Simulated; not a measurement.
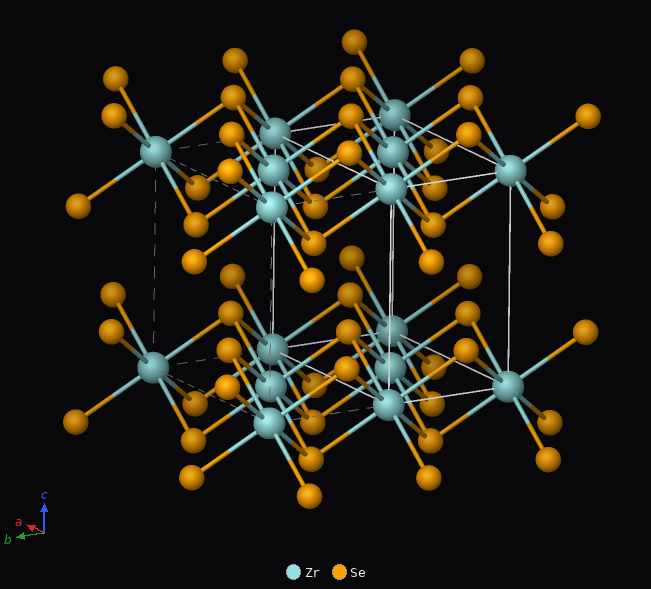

Structure drawing (ball-and-stick), viewed from a general direction. Shown are 1×2×1 repeats of the conventional unit cell, one of them outlined in solid lines. Some atoms of the next cells are drawn as well.

The formula is ZrSe₂. Its lattice is base-centred monoclinic, its space group C2/m (No. 12). With Z = 2, the cell contains 2 Zr, 4 Se. Zr is linked to six Se in an octahedral arrangement. Each Se is bonded to three Zr in a trigonal pyramidal arrangement. Some metal-metal contacts may not be counted. The contacts within bonding distance build ZrSe2 layers parallel to (001).

Origin of the cell: a structure as deposited in the Crystallography Open Database. The cell was then strained or its atoms displaced on purpose. The program was used for an electronic-structure calculation on it.

At this level of theory the cell isn't at rest (compressed, at 5 GPa and force components up to 0.7 eV/Å), so its distances can differ from those at equilibrium, the more so the softer the solid.

Timing: the PBE single point behind this (3 atoms in its input) took 98 s of wall time on one thread (processor not recorded). Launch command: `dft run input.yaml --threads 1 --pin off --max-ram 1331MiB --backend cpu --events-out ev --progress --plain --runs-dir out`. The program was a development build.
